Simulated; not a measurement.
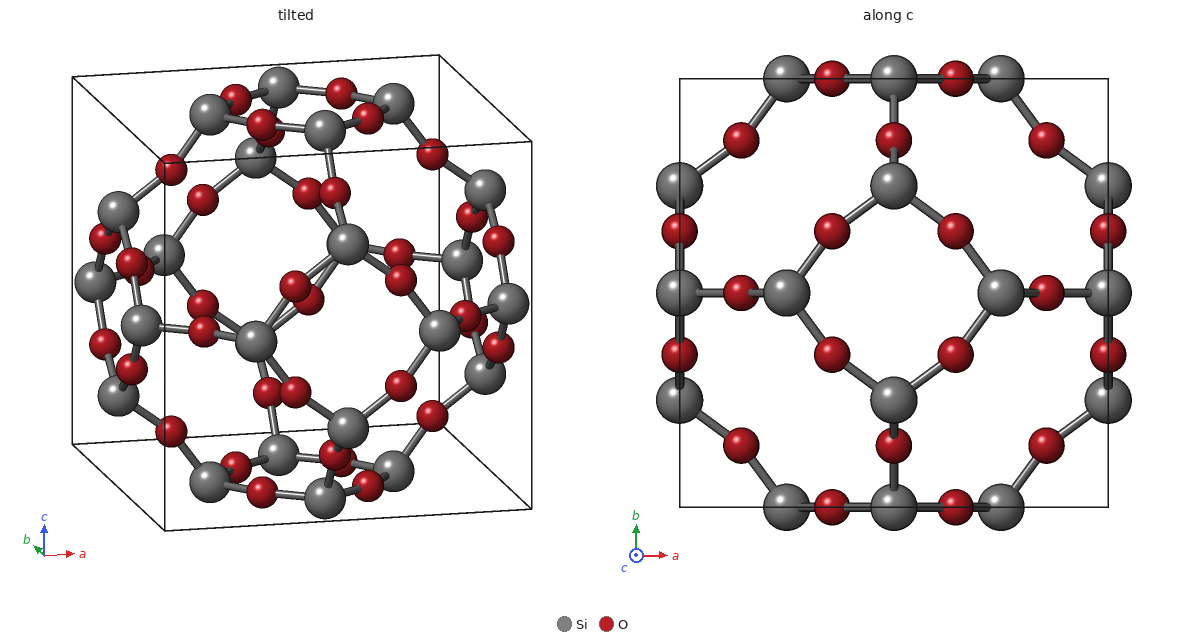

Crystal structure, ball-and-stick style, seen slightly off an axis and along the c axis. The frame is the conventional unit cell; atoms at its boundary are shown with their periodic copies.

SiO₂, space group Im-3m (No. 229), a = 9.20 Å, b = 9.20 Å, c = 9.20 Å, α = 90.00°, β = 90.00°, γ = 90.00°.

Computed with an electronic-structure code, DFT LDA, scalar-relativistic, plane waves, PAW. Settings: a basis cut at 420 eV, k-points about 0.24 Å⁻¹ apart, Gaussian smearing of 0.02 eV, no spin polarisation.

Q: What does the calculation say: metal or gapped?

A: An insulator at this level, with a gap of 5.18 eV on the k-mesh (the true edges may lie between mesh points, so the gap can be somewhat smaller).

Provenance: a structure listed in the Materials Project. The cell was then strained or its atoms displaced on purpose. The atoms were relaxed in a fixed cell with the program, DFT LDA, scalar-relativistic, plane waves, PAW.

At this level of theory the run's own cell isn't at rest (stretched, at -9 GPa), so its distances can differ from those at equilibrium, the more so the softer the solid.

Run time: the LDA relaxation behind this (18 atoms in its input) needed 12 s on 4 threads of virtual AMD Turin (Zen 5), with a peak memory of 0.95 GiB. Launch command: `dft run input.yaml --threads 4 --pin off --max-ram 10240MiB --backend cpu --events-out ev --progress --plain --runs-dir out`. The host was shared with other jobs. The program was a development build.
